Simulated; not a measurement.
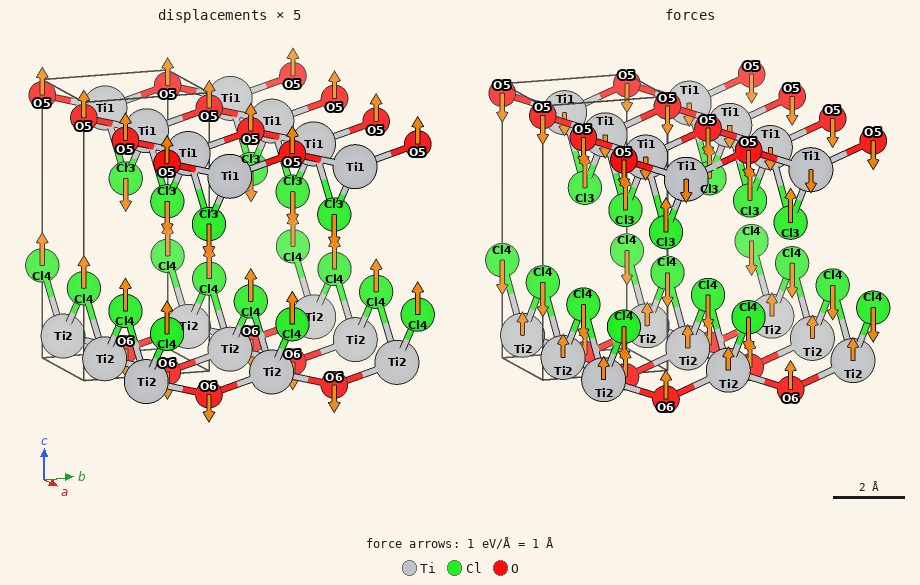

Left: solid TiClO (set up in Pmmn) in its unrelaxed database cell, with orange arrows for the displacements applied to it (without the part that the change of the cell carries along). Right: the displaced structure with the computed forces. Besides, the cell is strained by −0.5 % along b, −1.5 % along c, −2.5 % along a (volume −4.5 %). A ball-and-stick model of the cell of the calculation, repeated 3 × 2 × 1 with one cell outlined, seen slightly off an axis.

The calculation used DFT PBE, scalar-relativistic, plane waves, PAW. (plane-wave cutoff 420 eV; k-point mesh 10 × 10 × 6; occupations gaussian; smearing width 0.1 eV; collinear spin)

Q: How do the forces relate to the distortion?

A: Atoms are displaced by up to 0.19 Å (root mean square over those that move 0.15 Å) relative to the cell: Cl3 0.19 Å along −c, O5 0.16 Å along +c, Ti1 0.03 Å along −c. No relaxation follows. Some distances before and after: O–Ti 2.191 → 2.059 Å, Cl–Ti 2.398 → 2.472 Å, O–Ti 1.962 → 2.008 Å. The space group stays Pmmn (No. 59). The energy rises by 57.6 meV per atom. The pressure goes from 1.5 to 2.2 GPa. The principal stresses (compression positive) are 4.2 GPa along b, 3.8 GPa along a, −1.2 GPa along c. The largest forces, 1 eV/Å, act on Cl3 and Cl4; on Cl3 it points along +c. The forces mostly point back along the displacements (cosine −0.83). The absolute magnetisation per cell goes from 2.05 to 2.06 μB (net moment 2.00 and 2.00 μB).

Run times: of two timed runs behind this (PBE single point; inputs of 6 atoms), the shorter took 84 s of wall time and the longer 86 s, on one thread (processor not recorded). Launch command: `dft run input.yaml --threads 1 --pin off --max-ram 2560MiB --backend cpu --events-out ev --progress --plain --runs-dir out`. The program was a development build.
